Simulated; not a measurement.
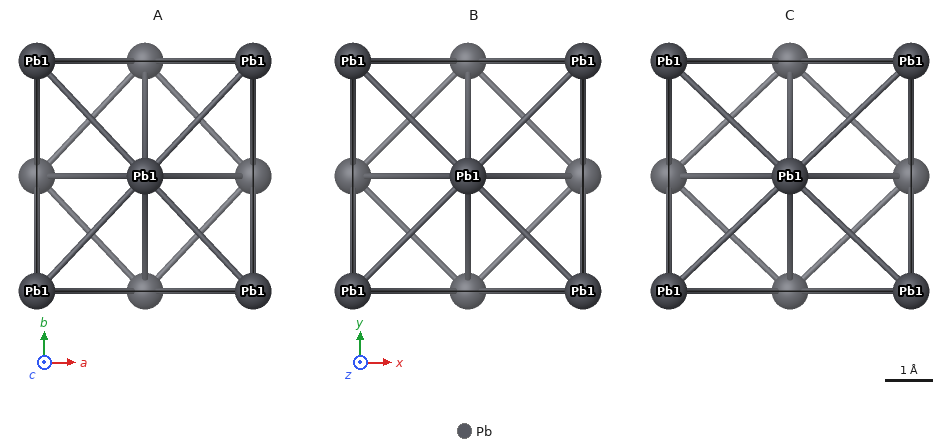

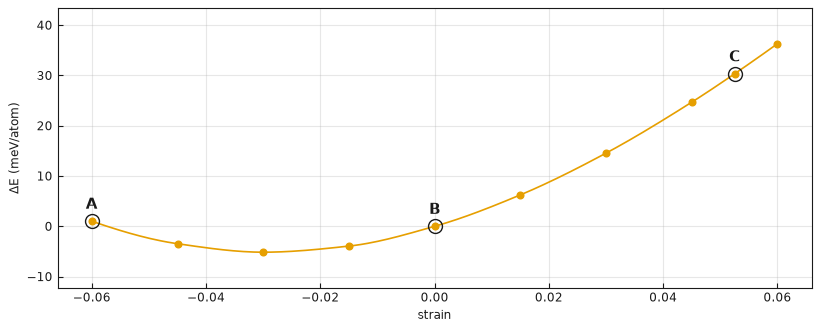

A scan of a crystal of Pb (Fm-3m): the cell is strained along x alone, with the atoms kept at their fractional coordinates. x, y and z are the Cartesian axes of the input. The lettered frames are marked on the plot. A ball-and-stick model of the conventional cell (4 times the calculation's cell), seen along the c axis. Lengths and directions refer to the drawn axes.

All numbers below come from DFT LDA, scalar-relativistic, plane waves, PAW. Settings: plane-wave cutoff 420 eV; k-point mesh 16 × 16 × 16; occupations gaussian; smearing width 0.15 eV; no spin polarisation. Energies (free energies at the smearing named) are counted from the cell as listed in its source, which wasn't relaxed.

Question: Read off the main features of the energy profile.

Answer: The lowest computed point lies at the strain −0.03 (−5.1 meV/atom). At the ends of the scan the energy is 1.0 meV/atom (−0.06) and 36.3 meV/atom (0.06). The unrelaxed reference is under a pressure of −1.8 GPa, which tilts the curve. The distortion takes the space group from Fm-3m to I4/mmm. At the strain −0.06 the cell of the drawing goes a 4.940 → 4.643 Å.

The computed points:

| strain | ΔE (meV/atom) |
| --- | --- |
| −0.0600 | 1.0 |
| −0.0450 | −3.5 |
| −0.0300 | −5.1 |
| −0.0150 | −3.9 |
| 0.0000 | 0.0 |
| 0.0150 | 6.2 |
| 0.0300 | 14.6 |
| 0.0450 | 24.7 |
| 0.0525 | 30.3 |
| 0.0600 | 36.3 |

Cost: 10 of the runs behind this (LDA single point) needed 1.4 to 4.2 s of wall time each (median 3.1 s), on one thread (processor not recorded). The program was a development build.
